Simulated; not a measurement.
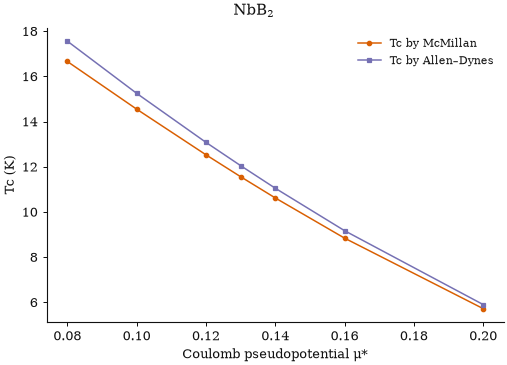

Calculation: plane-wave density functional theory, PAW datasets, Methfessel-Paxton smearing 0.2 eV: electron-phonon coupling from a displaced supercell and closed forms of the transition temperature against the Coulomb pseudopotential; spin fluctuations left out. Level: PBE, no spin polarisation.

PAW set soft_2; wave cutoff 420 eV; k mesh 12×12×10; supercell (2, 2, 2); fine mesh 24×24×20.

Cell as given: a = 3.108 Å, b = 3.108 Å, c = 3.329 Å, α = 90.00°, β = 90.00°, γ = 120.00°; 3 atoms.

**Figure.** Tc by McMillan and Tc by Allen–Dynes against Coulomb pseudopotential μ* for NbB₂, space group P6/mmm (No. 191).

The Tc by McMillan falls from 16.66 K at Coulomb pseudopotential μ* 0.08 to 5.72 K at 0.20. The Tc by Allen–Dynes falls from 17.56 K at Coulomb pseudopotential μ* 0.08 to 5.90 K at 0.20. The electron-phonon coupling λ is 0.764. The logarithmic mean phonon energy is 29.4 meV. The density of states at the Fermi level, per spin, is 0.525 1/eV/cell.

Caveats: not converged in the fine mesh; small supercell, couplings not converged in it.

The PBE phonon run behind this needed 5 min of wall time on 8 threads of AMD EPYC 7571, with a peak memory of 2.6 GiB. Launch command: `dft run input.yaml --threads 8 --pin off --max-ram 15360MiB --backend cpu --events-out ev --progress --plain --runs-dir out`. The host was shared, and the program was a development build.
